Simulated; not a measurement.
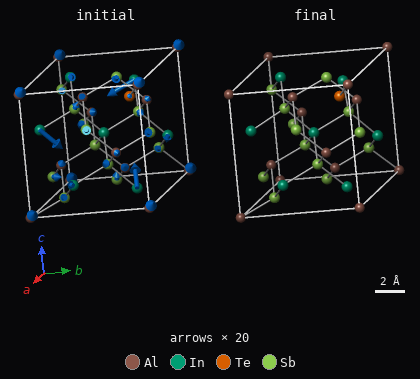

The structure of a defect cell of composition Al$_{7}$In$_{7}$Sb$_{13}$Te before (left) and after (right) a relaxation, at one scale. The blue arrows give the displacements, 20 times their true length.

A ball-and-stick model of the cell of the calculation, seen slightly off an axis.

Case: Te on a Sb site (a), charge +0, atoms relaxed at the host's cell.

Level of theory: DFT PBE, scalar-relativistic, plane waves, PAW. Set-up: plane-wave cutoff 420 eV; k-point mesh 2 × 2 × 2; occupations gaussian; smearing width 0.02 eV; mesh shifted by (0.5, 0.5, 0.5); collinear spin; atoms relaxed in a fixed cell; force threshold 0.025 eV/Å; at most 45 steps.

Describe what moved and what it gained.

Answer. The energy falls by 0.157 eV per cell of the calculation in 3 geometry steps. The largest force component goes from 0.61 to 0.0091 eV/Å. The largest moves, 0.11 Å, are those of In atoms. Largest moves by element: In 0.11 Å, Al 0.06 Å, Sb 0.04 Å, Te 0.01 Å. The cell stays as it was. Some distances before and after: In–Te 2.823 → 2.938 Å, Al–Te 2.689 → 2.742 Å, Al–Sb 2.749 → 2.734 Å, In–Sb 2.823 → 2.831 Å. Among the angles between lasting bonds that change: In–Sb–In 107.1° → 103.5°, Al–Sb–In 107.5° → 103.9°, In–Sb–In 107.1° → 104.0°. The program noted that the starting moments weren't kept.

The PBE relaxation behind this (28 atoms in its input) took 4.8 min of wall time on 4 threads of Intel Xeon Platinum 8259CL (Skylake/Cascade Lake), with a peak memory of 3.5 GiB. The command was `dft run input.yaml --threads 4 --pin off --max-ram 10240MiB --backend cpu --events-out ev --progress --plain --runs-dir out`. The machine was shared with other jobs. The program was a development build.
